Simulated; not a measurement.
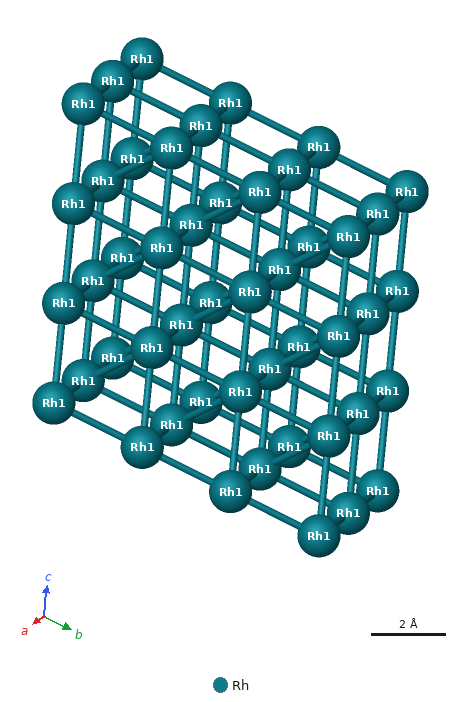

Figure 1. The input geometry (ball-and-stick view of the cell of the calculation, repeated 2 × 3 × 3, seen slightly off an axis; atoms are numbered from 1 in the order of the input). Near neighbours in the crystal (not all of them lie inside the picture): Rh has 8 Rh at 2.75 Å.

Rh: single-point calculation

The run: single-point calculation of Rh (Im-3m, 1 atom in the cell). Method and program: DFT PBEsol, scalar-relativistic, plane waves, PAW, no spin polarisation.

The structure was made by swapping elements on the sites of another compound; it need not be a known phase. It belongs to a series of runs on one base structure; here: Pd replaced by Rh, lengths x 1.013, a random strain and shift of atoms within the space group. Figures and captions count atoms from 1; the log counts them from 0 in places.

### Output
```
Engine: dft, x86_64-unknown-linux-gnu
Pseudopotentials: kind: paw
Pseudopotential: Rh, paw, valence charge 17, recommended cutoff 420 eV (normal), Rh.paw
Functional definition: PBEsol
  exchange = pbesol_x
  correlation = pbesol_c
Crystal: 1 atoms, lattice volume = 15.959 Å³
Basis set: ecut = 420 eV, 321 PW (Γ), exchange–correlation on 40×40×40 points (8 copies of the dense FFT grid, shifted against one another)
Bands: 13, of which v1, the nominal top of the filled ones, is band 9 counted from 1 (8 counted from 0)
Symmetry: 48 space group operations
Space group: Im-3m (ITA 229), of the structure as read, at distance tolerance 2.5e-5 Å
k-points: 29 of 512
Non-local potential: Rh, projectors of the file, l = 0: 3, l = 1: 2, l = 2: 2, l = 3: 1
PAW form: soft (Blöchl's): semilocal exchange-correlation on the pseudo side does not see the compensation charge
PAW frozen core: Rh, regenerated for the run's functional, and the local potential with it (the file was generated under x = pbe(κ = 0.804, μ = 0.2195149727645171), c = pbe(β = 0.06672455060314922))
PAW one-centre angular grid: Rh, 590 points (default); XC on 64 Gauss nodes
Initial density: superposition of atomic densities (neutral atoms: chi_scale 0, normalization atom), corrected by the library's trained network
Initial wavefunctions: pseudopotential atomic-orbital guess
Functional: x = pbesol(κ = 0.804, μ = 0.12345679012345678), c = pbesol(β = 0.046)
SCF iter   1: F=—  HF=-6338.166816 eV  |F-HF|=—  |Δ(HF+E_count)|=         —  Δρ=9.58e-3  dr2=1.37e-2  ethr=1.77e-3  ⟨swp⟩=4.9  Hψ=2025  notcnv=0
preconditioner: auto → none  [metal: Δε(μ)=0.037 eV  Ē_g=12.347 eV  σ=0.100 eV  W_gap=0.21  n_scr=0 (ndim 8)  ℏωp=27.9 eV  f_vac=0.000  D(μ)=3.19/eV (n_scr^D=54)]
SCF iter   2: F=—  HF=-6338.163365 eV  |F-HF|=—  |Δ(HF+E_count)|=   3.45e-3  Δρ=4.48e-3  dr2=2.14e-3  ethr=8.08e-5  ⟨swp⟩=2.6  Hψ=843  notcnv=0  defer=3
SCF iter   3: F=—  HF=-6338.162694 eV  |F-HF|=—  |Δ(HF+E_count)|=   6.71e-4  Δρ=1.41e-3  dr2=6.67e-5  ethr=1.26e-5  ⟨swp⟩=2.1  Hψ=507  notcnv=0  defer=3
SCF iter   4: F=—  HF=-6338.162621 eV  |F-HF|=—  |Δ(HF+E_count)|=   7.24e-5  Δρ=9.76e-5  dr2=5.37e-7  ethr=3.92e-7  ⟨swp⟩=2.6  Hψ=640  notcnv=0  defer=3
iter 5 did not close the SCF: its close was put off for the readings that it lacked (scf_convergence_deferred on its scf_iter line)
SCF iter   5: F=-6338.162621 eV  HF=-6338.162621 eV  |F-HF|=9.11e-9  |Δ(HF+E_count)|=   1.61e-7  Δρ=2.60e-5  dr2=2.29e-8  ethr=3.16e-9  ⟨swp⟩=2.2  Hψ=536  notcnv=0  defer=3
SCF iter   6: F=-6338.162621 eV  HF=-6338.162621 eV  |F-HF|=2.13e-10  |Δ(HF+E_count)|=   4.99e-9  Δρ=5.12e-6  dr2=6.70e-10  ethr=1.35e-10  ⟨swp⟩=2.9  Hψ=1233  notcnv=0
SCF 1 converged in 6 iterations: F = -6338.162621 eV  dr2 = 6.70e-10
  greatest PAW one-centre occupation: 1.000 electrons in one spin orbital (limit 2), on the Rh atom at site 0 (counted from 0), in its partial waves of l = 0
SCF converged after 6 iterations
Free energy (F): -6338.162621 eV
Harris-Foulkes:  -6338.162621 eV  (|F-HF|=2.13e-10)
Internal energy: -6338.146739 eV  (E = F + TS)
E sigma→0 (E₀):  -6338.154680 eV
Entropy (-TS):   -0.015882 eV (-15.882 meV/atom)
Fermi energy:    18.129976 eV
--- Per-component energies (eV) ---
  E_band       = -144.569103
  E_kinetic    = 569.588085
  E_local      = -1747.220014  (includes V_loc(G=0)·N_el)
  E_nonlocal   = 357.764057
  E_hartree    = 611.403961
  E_xc         = -218.533620
  E_vxc        = -275.181927  (∫ρ·V_xc dr)
  E_paw        = -3524.256735  (= ΣΔE_a)
  E_vpaw       = -272.328262  (= ΣTr[D̂ρ^β])
  E_aug_tail   = 0.000828  (compensation charges beyond the density's cutoff)
  E_ewald      = -2387.169502
  E_core_change = 0.276200  (= ΣΔE_core)
  E_smearing   = -0.015882  (= −TS)
  E_closure    = -0.000000  (closes the sum)
  Σ components = -6338.162621   (vs F -6338.162621, Δ=0.00e0)
--- Forces (eV/Å), atoms counted from 1 ---
  atom   1  Rh     0.00000000     0.00000000     0.00000000
  max |Σ_I F_I| component: 1.07e-31 eV/Å
--- Stress (GPa, compression-positive) ---
      -26.202365      -0.000000       0.000000
        0.000000     -26.202365       0.000000
       -0.000000      -0.000000     -26.202365
  P = ⅓ Tr σ = -26.2024 GPa (-262.024 kbar)
--- Band table (eV; the first three rows and the last of 29) ---
  k-point 0: bands = ["-60.0060", "-27.6498", "-27.6498", "-27.6498", "11.2879", "15.7409", "15.7409", "15.7409", "17.7922", "17.7922", "36.1040", "36.1040", "36.1040"]
  k-point 1: bands = ["-59.9967", "-27.7169", "-27.6727", "-27.6496", "11.8488", "15.5389", "15.7356", "16.1678", "17.5814", "17.8094", "35.8480", "36.1270", "36.8331"]
  k-point 2: bands = ["-59.9740", "-27.8765", "-27.7276", "-27.6491", "13.0703", "15.0832", "15.9068", "17.3182", "17.4512", "17.8792", "33.0649", "34.8472", "38.6831"]
  k-point 28: bands = ["-59.8930", "-27.9782", "-27.9782", "-27.9782", "13.3848", "13.3848", "19.0103", "19.0103", "19.0103", "26.9049", "26.9049", "26.9049", "35.1112"]
```

The run was set up as follows.

### The input
```yaml
crystal:
  lattice:
    - [-1.5860479377, 1.5860479377, 1.5860479377]
    - [1.5860479377, -1.5860479377, 1.5860479377]
    - [1.5860479377, 1.5860479377, -1.5860479377]
  atoms:
    - { symbol: Rh, position: [0.0, 0.0, 0.0] }
basis:
  ecutwfc: 420
kpoints:
  mp_grid: { grid: [8, 8, 8] }
hamiltonian:
  xc: pbesol
scf:
  occupations: { method: gaussian, width: 0.1 }
output:
  forces: true
  stress: true
  eigenvalues: true
```

Launched with:
```bash
dft run input.yaml --threads 1 --pin off --max-ram 1331MiB --backend cpu --events-out ev --progress --plain --runs-dir out
```

### Results in brief

- outcome: converged
- space group (tolerance 0.01 Å): Im-3m (229)
- electrons treated: 17
- free energy: −6338.1626 eV
- Fermi energy: 18.130 eV
- gap on the k-point mesh: none (metallic)
- pressure: −26.20 GPa
- largest force (length of the vector): under 0.001 eV/Å
- hardware: 1 thread of an x86-64 CPU, shared host
- wall time: 1 s
- peak memory: 0.32 GiB

The cell is under a tension of 26 GPa at this level, so it is not at its volume of zero pressure.
